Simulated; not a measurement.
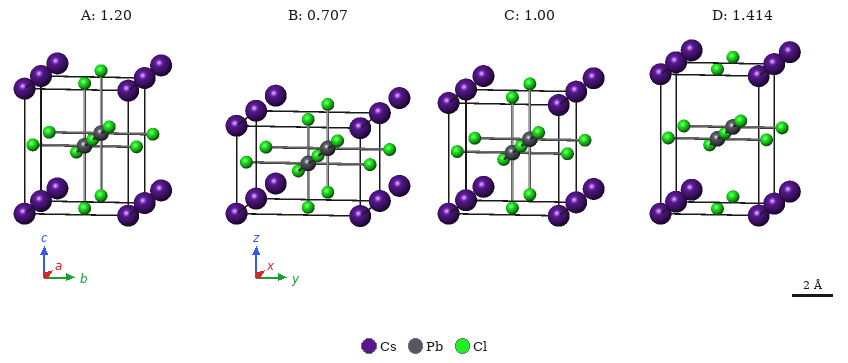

Crystalline CsPbCl$_{3}$ (Pm-3m): the ratio of the cell's length along z to its lengths across, counted as 1 for the reference, is changed at fixed volume (a tetragonal or Bain path), with the atoms kept at their fractional coordinates. x, y and z are the Cartesian axes of the input. The picture is a ball-and-stick view of the cell of the calculation, repeated 2 × 1 × 1 with one cell outlined, seen along the a axis, with a slight tilt.

Theory: DFT PBE, scalar-relativistic, plane waves, PAW. Settings: plane-wave cutoff 420 eV; k-point mesh 6 × 6 × 6; occupations gaussian; smearing width 0.05 eV; no spin polarisation. Energies (free energies at the smearing named) are counted from the cell as listed in its source, which wasn't relaxed.

Question: Order these geometries by energy, lowest first.

Answer: Lowest first: C (the relative ratio 1.00, 0 meV/atom), A (the relative ratio 1.20, 117 meV/atom), D (the relative ratio 1.414, 397 meV/atom), B (the relative ratio 0.707, 753 meV/atom). Over the whole scan: of the computed points the lowest is at the relative ratio 1.00, 0 meV/atom. The end points stand at 753 meV/atom (0.707) and 397 meV/atom (1.414). The unrelaxed reference is under a pressure of 1.8 GPa. The distortion takes the space group from Pm-3m to P4/mmm. At the relative ratio 1.414 the cell of the drawing goes a 5.605 → 4.994 Å, b 5.605 → 4.994 Å, c 5.605 → 7.061 Å. The band gap on the mesh, 1.93 eV in the reference, closes at 0.707, 1.414.

Timing: 5 of the runs behind this (PBE single point; inputs of 5 atoms) took 6.4 to 9.3 s of wall time each (median 7.8 s), on one thread of Arm Neoverse V1 (where recorded). Launch command of the longest: `dft run input.yaml --threads 1 --pin off --max-ram 2560MiB --backend cpu --events-out ev --progress --plain --runs-dir out`. Some hosts were shared with other jobs. The program was a development build.
